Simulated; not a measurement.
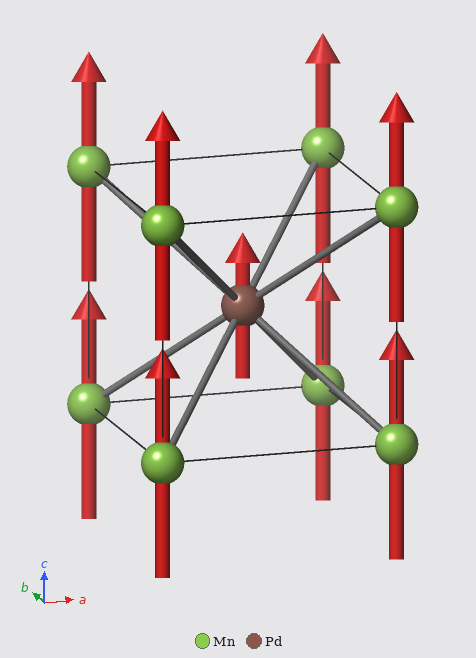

The image is a ball-and-stick drawing of a crystal, viewed slightly off an axis. The simulation cell is drawn as a box. Arrows are the site magnetic moments above 0.25 μB; longer means larger, and red and blue are up and down (without spin-orbit coupling the axis itself is arbitrary).

This is the state reached for MnPd. Results below were computed with DFT PBE, scalar-relativistic, plane waves, PAW; the settings were a 420 eV plane-wave basis, a 14×14×14 sampling of the Brillouin zone, Gaussian smearing of 0.1 eV, collinear spins.

Read the magnetic state from the picture.

Ferromagnetic (within this cell). Site moments: 1 Mn +4.0 μB and 1 Pd +0.4 μB. The net spin moment of the whole cell is 4.5 μB.

Provenance: a structure listed in the Materials Project, with elements exchanged, so it need not be a known form of the compound. Cell shown after relaxation with the program, DFT PBE, scalar-relativistic, plane waves, PAW.

Run time: the PBE cell relaxation behind this (2 atoms in its input) took 36 s (wall time) on one thread (processor not recorded). The program was a development build.
